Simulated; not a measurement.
Cell and atoms:

```
W S
1.0
     3.43986    0.00000    0.00000
    -1.71993    2.97901    0.00000
     0.00000    0.00000    5.84361
W S
1 2
Cartesian
  0.0000 0.0000 0.0000
  0.0000 1.9860 1.4975
  1.7199 0.9930 4.3461
```

Q: Before looking at a picture, describe the arrangement of atoms.

A: The stoichiometry is WS$_{2}$. Space group P-3m1 (No. 164), lattice primitive hexagonal. Prototype: cadmium iodide (CdI₂, 1T) type. It has 3 atoms to the cell (1 W, 2 S). The neighbours of W are six S in an octahedral arrangement at 2.49 Å. Around each S lie three W in a trigonal pyramidal arrangement at 2.49 Å. Some metal-metal contacts may not be counted. The contacts within bonding distance build WS2 layers parallel to (001).

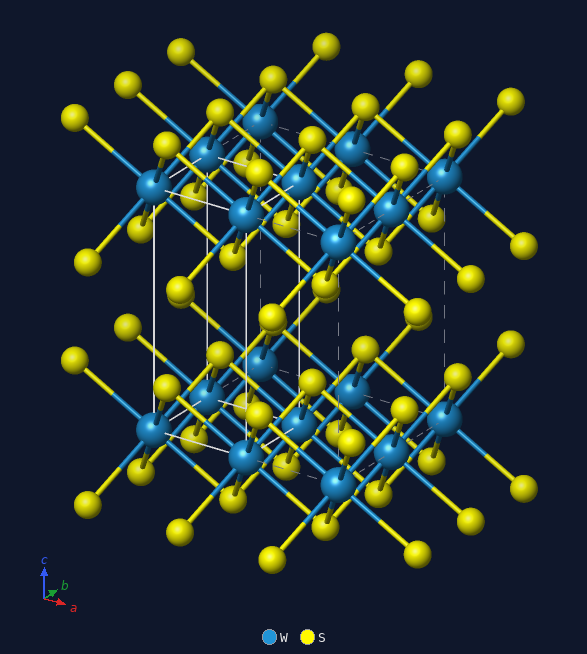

Drawn in the ball-and-stick manner and seen slightly off an axis. Shown are 2×2×1 repeats of the conventional unit cell, one of them outlined in solid lines. Some atoms of the next cells are drawn as well. Colours: tungsten blue, sulfur yellow.

Origin of the cell: a structure as deposited in the Crystallography Open Database, with elements exchanged, so it need not be a known form of the compound. The cell was then strained or its atoms displaced on purpose. It was run through an electronic-structure code as a DFT input.

At this level of theory the cell isn't at rest (stretched, at -13 GPa and forces up to 0.9 eV/Å), so its distances can differ from those at equilibrium, the more so the softer the solid.

The PBEsol single point behind this (3 atoms in its input) took 17 s (wall time) on one thread (processor not recorded). Launch command: `dft run input.yaml --threads 1 --pin off --max-ram 1331MiB --backend cpu --events-out ev --progress --plain --runs-dir out`. The program was a development build.
